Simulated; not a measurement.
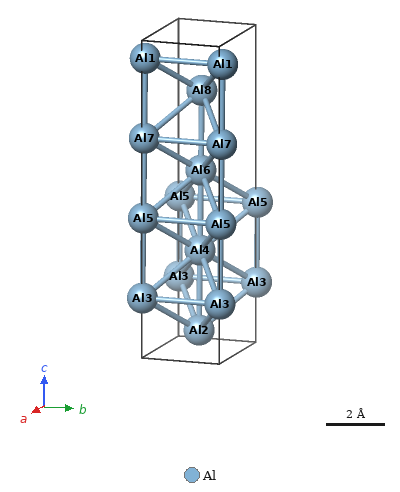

**Figure 1.** The structure (ball-and-stick view of the cell of the calculation, seen at an oblique angle; atoms are numbered from 1 in the order of the input). An atom can appear more than once, as a periodic image. Near neighbours in the periodic cell (some may lie outside the picture): Al has 10 Al at 2.55 to 2.84 Å; Al has 12 Al at 2.82 to 2.84 Å.

## Al: a changed input and its effect

System: Al (P2₁/m, 8 atoms in the cell).
Method of run 1: DFT, PBE, dispersion d4, plane waves, PAW, no spin polarisation.

The structure derives from an entry of the Crystallography Open Database. Text and figures count atoms from 1; the logs count them from 0 in places.

Input, run 1:
```yaml
crystal:
  lattice:
    - [3.9827256588, 0.0, 0.0]
    - [0.0, 1.9913628294, -1.9913628294]
    - [0.3982725659, 7.9654513175, 7.9654513175]
  atoms:
    - { symbol: Al, position: [-0.09375, 0.0, 0.9375] }
    - { symbol: Al, position: [0.49375, 0.5, 0.0625] }
    - { symbol: Al, position: [-0.01875, 0.0, 0.1875] }
    - { symbol: Al, position: [0.46875, 0.5, 0.3125] }
    - { symbol: Al, position: [-0.04375, 0.0, 0.4375] }
    - { symbol: Al, position: [0.44375, 0.5, 0.5625] }
    - { symbol: Al, position: [-0.06875, 0.0, 0.6875] }
    - { symbol: Al, position: [0.41875, 0.5, 0.8125] }
basis:
  ecutwfc: 420
kpoints:
  mp_grid: { grid: [15, 21, 6] }
hamiltonian:
  xc: pbe
  dispersion: d4
scf:
  occupations: { method: gaussian, width: 0.15 }
  mixing: { preconditioner: resta }
output:
  forces: true
  eigenvalues: true
  stress: true
```

Command:
```bash
dft run input.yaml --threads 2 --pin off --max-ram 5120MiB --backend cpu --events-out ev --progress --plain --runs-dir out
```

Hardware: 2 threads of Intel Xeon (Granite Rapids), 32 GiB of memory available, shared host.

Output, shortened to warnings, some set-up lines, iterations and results (run 1):
```
Basis set: ecut = 420 eV, 2491 PW (Γ), exchange–correlation on 54×40×160 points (8 copies of the dense FFT grid, shifted against one another)
Symmetry: 4 space group operations
k-points: 506 of 1890
Initial density: superposition of atomic densities (neutral atoms: chi_scale 0, normalization atom), corrected by the library's trained network
[...]
SCF iter   1: F=—  HF=-4302.635737 eV  |F-HF|=—  |Δ(HF+E_count)|=         —  Δρ=7.24e-4  dr2=5.75e-4  ethr=1.77e-3  ⟨swp⟩=6.6  Hψ=58669  notcnv=0  defer=9
SCF iter   2: F=—  HF=-4302.636102 eV  |F-HF|=—  |Δ(HF+E_count)|=   3.65e-4  Δρ=4.25e-4  dr2=2.56e-3  ethr=2.39e-6  ⟨swp⟩=2.2  Hψ=19293  notcnv=0  defer=11
SCF iter   3: F=—  HF=-4302.637033 eV  |F-HF|=—  |Δ(HF+E_count)|=   9.31e-4  Δρ=7.12e-4  dr2=1.59e-2  ethr=2.39e-6  ⟨swp⟩=2.0  Hψ=11671  notcnv=0  defer=11  recentre
SCF iter   4: F=—  HF=-4302.635981 eV  |F-HF|=—  |Δ(HF+E_count)|=   1.05e-3  Δρ=1.65e-4  dr2=2.29e-5  ethr=2.39e-6  ⟨swp⟩=2.0  Hψ=11370  notcnv=0  defer=11
SCF iter   5: F=—  HF=-4302.636431 eV  |F-HF|=—  |Δ(HF+E_count)|=   4.50e-4  Δρ=4.65e-5  dr2=1.89e-6  ethr=9.54e-8  ⟨swp⟩=2.1  Hψ=15143  notcnv=0  defer=11
SCF iter   6: F=—  HF=-4302.636432 eV  |F-HF|=—  |Δ(HF+E_count)|=   1.36e-6  Δρ=1.61e-5  dr2=2.48e-7  ethr=7.87e-9  ⟨swp⟩=2.2  Hψ=14012  notcnv=0  defer=11
SCF iter   7: F=-4302.636432 eV  HF=-4302.636432 eV  |F-HF|=5.08e-9  |Δ(HF+E_count)|=   6.70e-8  Δρ=2.09e-6  dr2=9.73e-9  ethr=4.17e-10  ⟨swp⟩=7.0  Hψ=39423  notcnv=0
SCF 1 converged in 7 iterations: F = -4302.636432 eV  dr2 = 9.73e-9
SCF converged after 7 iterations
Free energy (F): -4302.636432 eV
Harris-Foulkes:  -4302.636432 eV  (|F-HF|=5.08e-9)
Internal energy: -4302.601600 eV  (E = F + TS)
E sigma→0 (E₀):  -4302.619016 eV
Entropy (-TS):   -0.034832 eV (-4.354 meV/atom)
Fermi energy:    8.407762 eV
--- Per-component energies (eV) ---
  E_band       = 92.408052
  E_kinetic    = 188.109902
  E_local      = 82.876437  (includes V_loc(G=0)·N_el)
  E_nonlocal   = 83.567305
  E_hartree    = 1.340252
  E_xc         = -320.333900
  E_vxc        = -234.875141  (∫ρ·V_xc dr)
  E_paw        = -3739.478902  (= ΣΔE_a)
  E_vpaw       = -29.951030  (= ΣTr[D̂ρ^β])
  E_aug_tail   = -0.000017  (compensation charges beyond the density's cutoff)
  E_ewald      = -595.812189
  E_disp       = -2.870488  (pairwise vdW)
  E_smearing   = -0.034832  (= −TS)
  E_closure    = -0.000000  (closes the sum)
  Σ components = -4302.636432   (vs F -4302.636432, Δ=0.00e0)
--- Forces (eV/Å), atoms counted from 1 ---
  atom   1  Al     1.18034265    -0.40140852    -0.40140852
  atom   2  Al    -1.18034265     0.40140852     0.40140852
  atom   3  Al     0.04458472    -0.02952667    -0.02952667
  atom   4  Al     0.01187032     0.00014328     0.00014328
  atom   5  Al     0.00116068     0.00222010     0.00222010
  atom   6  Al    -0.00116068    -0.00222010    -0.00222010
  atom   7  Al    -0.01187032    -0.00014328    -0.00014328
  atom   8  Al    -0.04458472     0.02952667     0.02952667
  max |Σ_I F_I| component: 6.94e-18 eV/Å
--- Stress (GPa, compression-positive) ---
        1.046526      -1.168782      -1.168782
       -1.168782       1.114265       0.039847
       -1.168782       0.039847       1.114265
  P = ⅓ Tr σ = 1.0917 GPa (10.917 kbar)
```

The input of run 2 differs as follows (lines with − go, lines with + come):
```diff
-  dispersion: d4
+  dispersion: d3bj
-  mixing: { preconditioner: resta }
```

How does run 2 compare with run 1?

The total energies belong to different models, so their difference says nothing on which is more stable or more accurate. The pressure goes from 1.09 to 0.87 GPa. The SCF takes 6 iterations against 7.

Output, shortened to warnings, some set-up lines, iterations and results (run 2):
```
Basis set: ecut = 420 eV, 2491 PW (Γ), exchange–correlation on 54×40×160 points (8 copies of the dense FFT grid, shifted against one another)
Symmetry: 4 space group operations
k-points: 506 of 1890
Initial density: superposition of atomic densities (neutral atoms: chi_scale 0, normalization atom), corrected by the library's trained network
[...]
SCF iter   1: F=—  HF=-4302.582675 eV  |F-HF|=—  |Δ(HF+E_count)|=         —  Δρ=7.24e-4  dr2=5.75e-4  ethr=1.77e-3  ⟨swp⟩=6.6  Hψ=58669  notcnv=0  defer=9
SCF iter   2: F=—  HF=-4302.582890 eV  |F-HF|=—  |Δ(HF+E_count)|=   2.15e-4  Δρ=4.11e-4  dr2=1.63e-4  ethr=2.39e-6  ⟨swp⟩=2.0  Hψ=17495  notcnv=0  defer=11
SCF iter   3: F=—  HF=-4302.582940 eV  |F-HF|=—  |Δ(HF+E_count)|=   5.01e-5  Δρ=5.43e-5  dr2=4.36e-6  ethr=6.79e-7  ⟨swp⟩=2.0  Hψ=14638  notcnv=0  defer=11
SCF iter   4: F=—  HF=-4302.583371 eV  |F-HF|=—  |Δ(HF+E_count)|=   4.30e-4  Δρ=1.17e-5  dr2=1.41e-7  ethr=1.81e-8  ⟨swp⟩=2.3  Hψ=15411  notcnv=0  defer=11
SCF iter   5: F=-4302.583371 eV  HF=-4302.583371 eV  |F-HF|=1.04e-9  |Δ(HF+E_count)|=   4.36e-8  Δρ=1.39e-6  dr2=3.01e-9  ethr=5.88e-10  ⟨swp⟩=1.5  Hψ=11654  notcnv=0  …
SCF iter   6: F=-4302.583371 eV  HF=-4302.583371 eV  |F-HF|=5.73e-11  |Δ(HF+E_count)|=  6.73e-11  Δρ=3.52e-7  dr2=1.82e-10  ethr=1.26e-11  ⟨swp⟩=4.9  Hψ=33924  notcnv=0
SCF 1 converged in 6 iterations: F = -4302.583371 eV  dr2 = 1.82e-10
SCF converged after 6 iterations
Free energy (F): -4302.583371 eV
Harris-Foulkes:  -4302.583371 eV  (|F-HF|=5.73e-11)
Internal energy: -4302.548539 eV  (E = F + TS)
E sigma→0 (E₀):  -4302.565955 eV
Entropy (-TS):   -0.034832 eV (-4.354 meV/atom)
Fermi energy:    8.407760 eV
--- Per-component energies (eV) ---
  E_band       = 92.407999
  E_kinetic    = 188.109921
  E_local      = 82.876350  (includes V_loc(G=0)·N_el)
  E_nonlocal   = 83.567372
  E_hartree    = 1.340290
  E_xc         = -320.333907
  E_vxc        = -234.875146  (∫ρ·V_xc dr)
  E_paw        = -3739.478931  (= ΣΔE_a)
  E_vpaw       = -29.951049  (= ΣTr[D̂ρ^β])
  E_aug_tail   = -0.000017  (compensation charges beyond the density's cutoff)
  E_ewald      = -595.812189
  E_disp       = -2.817426  (pairwise vdW)
  E_smearing   = -0.034832  (= −TS)
  E_closure    = 0.000000  (closes the sum)
  Σ components = -4302.583371   (vs F -4302.583371, Δ=0.00e0)
--- Forces (eV/Å), atoms counted from 1 ---
  atom   1  Al     1.18066843    -0.40152699    -0.40152699
  atom   2  Al    -1.18066843     0.40152699     0.40152699
  atom   3  Al     0.04425161    -0.02947734    -0.02947734
  atom   4  Al     0.01185795     0.00016551     0.00016551
  atom   5  Al     0.00106135     0.00223960     0.00223960
  atom   6  Al    -0.00106135    -0.00223960    -0.00223960
  atom   7  Al    -0.01185795    -0.00016551    -0.00016551
  atom   8  Al    -0.04425161     0.02947734     0.02947734
  max |Σ_I F_I| component: 5.55e-17 eV/Å
--- Stress (GPa, compression-positive) ---
        0.823478      -1.171513      -1.171513
       -1.171513       0.891445       0.040088
       -1.171513       0.040088       0.891445
  P = ⅓ Tr σ = 0.8688 GPa (8.688 kbar)
```

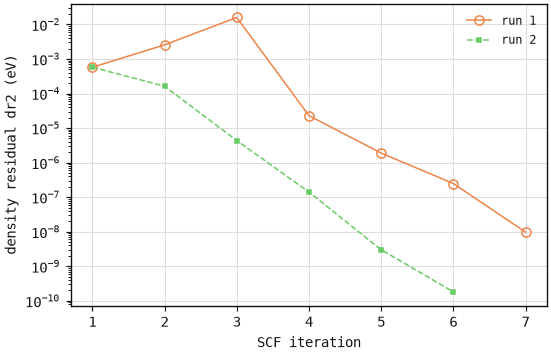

**Figure 2.** Convergence of the two runs: density residual dr2 against the SCF iteration. Run 1 takes 7 iterations in all, and run 2 takes 6.

The two runs side by side:

```csv
quantity,run 1,run 2
outcome,converged,converged
free energy per atom (eV),−537.8296,−537.8229
"energy per atom, smearing taken to zero (eV)",−537.8274,−537.8207
gap on the mesh (eV),0.00,0.00
pressure (GPa),1.09,0.87
largest force (eV/Å),1.310,1.310
SCF iterations,7,6
irreducible k-points,506,506
plane waves at Γ,2491,2491
wall time (shared host),18 s,18 s
```
